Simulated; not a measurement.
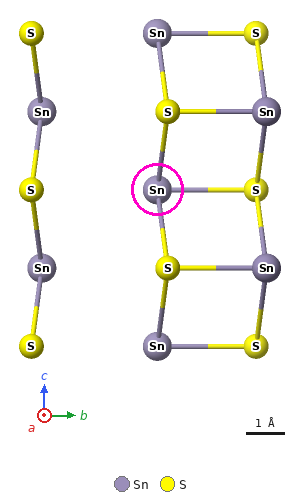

Perfect SnS. Style: ball-and-stick. Shown: the atoms within 6.0 Å of one point, in a slice 4.2 Å thick across the line of sight, along the a axis.

All numbers below come from DFT PBE, scalar-relativistic, plane waves, PAW. Settings: plane-wave cutoff 420 eV; k-point mesh 2 × 2 × 2; occupations gaussian; smearing width 0.02 eV; collinear spin. The cell is small and the k-mesh coarse, so the numbers are rough. The axes drawn are those of the host's conventional cell.

A tin atom is replaced by iron at the ringed place, in charge state 0. The supercell has 48 sites, and the atoms are relaxed at the host's cell.

> Predict the relaxed surroundings of the defect.

In the host the Sn atom has 5 S at 2.60 to 2.93 Å; the Fe atom ends with 5 S at 2.27 to 2.51 Å. Of the host's atoms, a sulfur atom moves furthest from its site, by 0.44 Å. The Fe atom itself moves 0.75 Å from where it was put. Relaxing the atoms from the host's sites lowers the energy by 1.19 eV. At a tolerance of 0.02 Å the relaxed supercell has space group Imm2.

The relaxed defect, seen from the same direction:

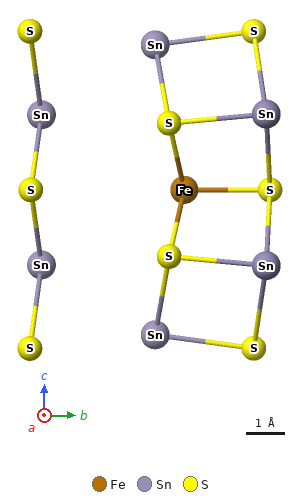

Wall-clock times with 48 atoms in the input, where recorded: PBE single point, 51 s on 4 threads of Arm Neoverse V1; PBE relaxation, 19 min on 4 threads of Arm Neoverse V2. This isn't a like-for-like benchmark. The machines were shared with other jobs. The program was a development build.
